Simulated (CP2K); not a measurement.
## TiSi: 6 runs along one coordinate

System: TiSi (2 atoms in the cell).
Method: Kohn-Sham DFT of a periodic cell, PBE, GTH-PBE with UZH-TZVP basis, no spin polarisation (CP2K 2026.2).

The 6 runs differ only in the geometry, by an even scaling of the cell at fixed fractional positions. The structure derives from a Materials Project entry.

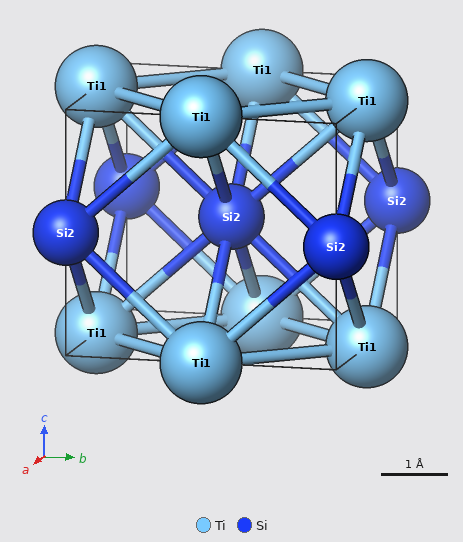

Figure 1. The structure of run 4 (ball-and-stick view of the cell 2 times as large as that of the calculation, set on its symmetry axes, seen slightly off an axis; atoms are numbered from 1 in the order of the input).

### Input of run 4
```
&GLOBAL
  PROJECT tisi_eos
  RUN_TYPE ENERGY_FORCE
  PRINT_LEVEL LOW
&END GLOBAL
&FORCE_EVAL
  METHOD QS
  STRESS_TENSOR ANALYTICAL
  &DFT
    BASIS_SET_FILE_NAME BASIS_MOLOPT_UZH
    POTENTIAL_FILE_NAME POTENTIAL_UZH
    WFN_RESTART_FILE_NAME previous-RESTART.kp
    &MGRID
      CUTOFF 450
      REL_CUTOFF 60
      NGRIDS 5
    &END MGRID
    &QS
      METHOD GPW
      EPS_DEFAULT 1.0E-10
    &END QS
    &KPOINTS
      SCHEME MONKHORST-PACK 10 10 7
      GAMMA_CENTERED T
      SYMMETRY T
      SYMMETRY_BACKEND SPGLIB
    &END KPOINTS
    &SCF
      SCF_GUESS RESTART
      EPS_SCF 1.0E-6
      MAX_SCF 100
      ADDED_MOS 13
      CHOLESKY OFF
      EPS_EIGVAL 1.0E-7
      &DIAGONALIZATION ON
        ALGORITHM STANDARD
      &END DIAGONALIZATION
      &MIXING ON
        METHOD BROYDEN_MIXING
        ALPHA 0.4
        BETA 1.5
        NBUFFER 8
      &END MIXING
      &SMEAR ON
        METHOD FERMI_DIRAC
        ELECTRONIC_TEMPERATURE 580.23
      &END SMEAR
    &END SCF
    &XC
      &XC_FUNCTIONAL
        &GGA_X_PBE
        &END GGA_X_PBE
        &GGA_C_PBE
        &END GGA_C_PBE
      &END XC_FUNCTIONAL
    &END XC
    &PRINT
      &KPOINTS ON
      &END KPOINTS
      &MULLIKEN ON
      &END MULLIKEN
      &MO ON
        ENERGIES T
        OCCUPATION_NUMBERS T
        &EACH
          QS_SCF 0
        &END EACH
        ADD_LAST NUMERIC
      &END MO
    &END PRINT
  &END DFT
  &SUBSYS
    &CELL
      ABC 2.8082489541 2.8082489540 3.8291263501
      ALPHA_BETA_GAMMA 90.0000000000 90.0000000000 98.7639872547
      PERIODIC XYZ
    &END CELL
    &COORD
      Ti  1.1901855228 1.3877304027 0.0000000000
      Si  0.0000000000 0.0000000000 1.9145631751
    &END COORD
    &KIND Ti
      BASIS_SET TZVP-MOLOPT-PBE-GTH-q12
      POTENTIAL GTH-PBE-q12
    &END KIND
    &KIND Si
      BASIS_SET TZVP-MOLOPT-PBE-GTH-q4
      POTENTIAL GTH-PBE-q4
    &END KIND
    &PRINT
      &ATOMIC_COORDINATES ON
      &END ATOMIC_COORDINATES
      &CELL ON
      &END CELL
      &SYMMETRY ON
      &END SYMMETRY
    &END PRINT
  &END SUBSYS
  &PRINT
    &FORCES ON
    &END FORCES
    &STRESS_TENSOR ON
    &END STRESS_TENSOR
  &END PRINT
&END FORCE_EVAL
```

Command:
```bash
OMP_NUM_THREADS=1 cp2k.psmp -i tisi_eos.inp -o tisi_eos.out
```

Run 2 has the same physical settings and fractional positions; its lattice vectors (Å) are:
```
   2.752069    0.000000    0.000000
  -0.419318    2.719937    0.000000
   0.000000    0.000000    3.752523
```

### Results, with one run withheld

```tsv
run	volume per atom (Å³)	free energy per atom, from the lowest run given (meV)	pressure (GPa)
1	13.752	22.13	9.57
2	14.045	?	?
3	14.337	0.00	2.85
4	14.922	0.02	−2.68
5	15.215	7.52	−5.05
6	15.508	18.71	−7.18
```

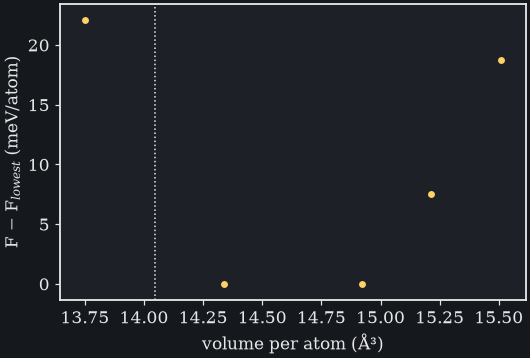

Figure 2. Free energy per atom of the runs given; the dotted line marks run 2.

Estimate the energy of run 2 from the others.

A cubic polynomial in V^(−2/3) (the Birch–Murnaghan form), fitted to the 5 runs given, misses them by at most 0.15 meV per atom. With x = V^(−2/3) − 0.16646 Å⁻², it reads F = −2.1501 − 812 x + 5.093e+05 x² − 1.1967e+05 x³ (meV per atom). At run 2 it gives 7.95 meV per atom, and the run itself gives 7.90. The slope of the fit gives a pressure −dF/dV of 6.01 GPa there, and the run prints 6.06 GPa. The fit has its minimum at 14.619 Å³ per atom, where V d²F/dV² gives 139 GPa. Cell shape and fractional positions are held, so this is the stiffness under even scaling; the relaxed bulk modulus wasn't computed.

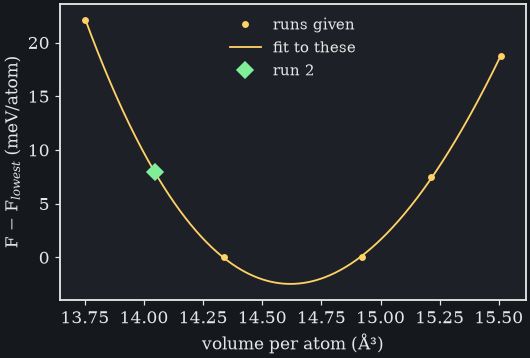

Figure 3. The fit and the withheld run.

### Some lines of the output (run 2)
```
[...]
 CELL| Volume [angstrom^3]:                                            28.089335
 CELL_REF| Volume [angstrom^3]:                                        28.089335
                        Smear method:                                FERMI_DIRAC
  Step     Update method      Time    Convergence         Total energy    Change
  Fermi energy:                                                 0.43248751539355
  Total energy:                                               -62.04077781775607
  Total energy (extrapolated to T->0):                        -62.04061753184697
 MO| E(Fermi):            0.432488 a.u.         11.768584 eV
```

Time and hardware: 6 timed runs behind this (PBE single point; inputs of 2 atoms) took 2.8 to 3.1 min of wall time each (median 2.9 min), on one thread of AMD EPYC 7R43 (Zen 3). The hosts were shared with other jobs, which can slow a run.
